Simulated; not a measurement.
**Geometry relaxation of W (part 3 of 3)**

W (slab, 16 atoms in the cell); DFT PBE+D3(BJ), scalar-relativistic, plane waves, PAW, no spin polarisation; cutoff 420 eV, 6×6×1 k-mesh, Gaussian smearing of 0.1 eV. The structure derives from an entry of the Crystallography Open Database. The input holds or restrains some coordinates.

Geometry of the input (Å; fractional positions):
```
5.4724  0.0000  0.0000
-1.8241  5.1594  0.0000
0.0000  0.0000  23.7023
W  0.2500  0.2500  0.3586
W  0.2500  0.7500  0.3586
W  0.7500  0.2500  0.3586
W  0.7500  0.7500  0.3586
W  0.5000  0.5000  0.4529
W  0.5000  0.0000  0.4529
W  -0.0000  0.5000  0.4529
W  0.0000  0.0000  0.4529
W  0.7500  0.7500  0.5471
W  0.7500  0.2500  0.5471
W  0.2500  0.7500  0.5471
W  0.2500  0.2500  0.5471
W  0.0000  0.0000  0.6414
W  -0.0000  0.5000  0.6414
W  0.5000  0.0000  0.6414
W  0.5000  0.5000  0.6414
```

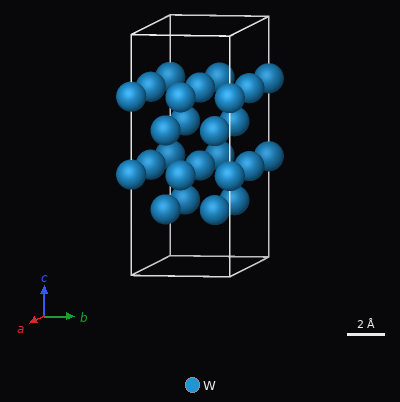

**Figure 1.** The geometry at step 5 of the log (spheres-only view of the cell of the calculation, with the vacuum cut short, seen slightly off an axis).

Key numbers:

| quantity | value |
| --- | --- |
| outcome | converged under the restraints of the input |
| electrons treated | 224 |
| free energy | −166153.6609 eV |
| work function, top face | 4.82 eV |
| work function, bottom face | 4.90 eV |
| Fermi energy | 5.646 eV |
| gap on the k-point mesh | none (metallic) |
| final volume | 669.22 Å³ |
| work function (upper face) | 4.82 eV |
| largest force (length of the vector) at the end, held atoms and coordinates included | 0.503 eV/Å |
| hardware | 4 threads of Intel Xeon @ 2.90GHz (Ice Lake), 192 GiB of memory available, shared host |
| wall time | 2.3 min (CPU time 8.7 min) |
| peak memory | 2.4 GiB |

Remarks:

Spin–orbit coupling is left out, which matters for W.
